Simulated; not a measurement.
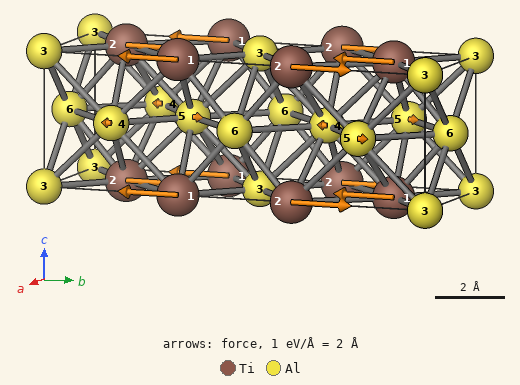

Starting geometry of solid TiAl₂ (built on the database_65 type) (coarse preliminary run) with the computed forces as orange arrows. Style: ball-and-stick. Shown: the conventional cell (2 times the calculation's cell), slightly off an axis. Lengths and directions refer to the drawn axes.

Case: structure reported for this formula (Cmmm, No. 65).

Method: DFT r2SCAN, scalar-relativistic, plane waves, PAW. Settings: plane-wave cutoff 500 eV; k-point mesh 4 × 4 × 4; occupations gaussian; smearing width 0.1 eV; no spin polarisation; cell and atoms relaxed; force threshold 0.04 eV/Å; at most 70 steps.

Question: What follows when this structure is relaxed?

Answer: It isn't relaxed: the largest force vector, on Ti atoms, is 0.97 eV/Å. The atoms end up moving mostly along the starting forces (cosine between the two patterns 0.98). The largest moves relative to the cell, 0.084 Å, are those of Ti1 and Ti2. Ti2 goes along +b. By element the largest moves are Ti 0.084 Å, Al 0.033 Å. The drawn cell changes as follows: a 3.959 → 3.923 Å (−0.9 %), b 12.094 → 12.048 Å (−0.4 %), c 4.032 → 3.989 Å (−1.1 %); the volume changes by −2.3 %. Some distances before and after: Ti1–Ti2 3.144 → 2.996 Å, Ti1–Al4 2.923 → 2.865 Å, Al3–Al4 2.932 → 2.887 Å, Al4–Al6 2.907 → 2.865 Å. The space group stays Cmmm (No. 65). Over 2 accepted moves (4 points after the start) the energy falls by 17.3 meV per atom. Largest force component: 0.97 eV/Å at the start, 0.03 eV/Å at the end. The pressure goes from −1.75 to 0.13 GPa. The line search rejected the trial step at point 1 of the run, counted from 0. At 1 point the geometry stayed and the basis and grid were re-selected for the new cell (energy shift of 0.1 meV per atom at most each time).

Limits of the set-up: the k-point mesh may be coarse for a cell with partly filled bands.

Run time: the r2SCAN cell relaxation behind this (6 atoms in its input) took 59 s on one thread of Intel Xeon Platinum 8259CL (Skylake/Cascade Lake), with a peak memory of 0.77 GiB. Command: `dft run input.yaml --threads 1 --pin off --max-ram 2560MiB --backend cpu --events-out ev --progress --plain --runs-dir out`. The host was shared, and the program was a development build.
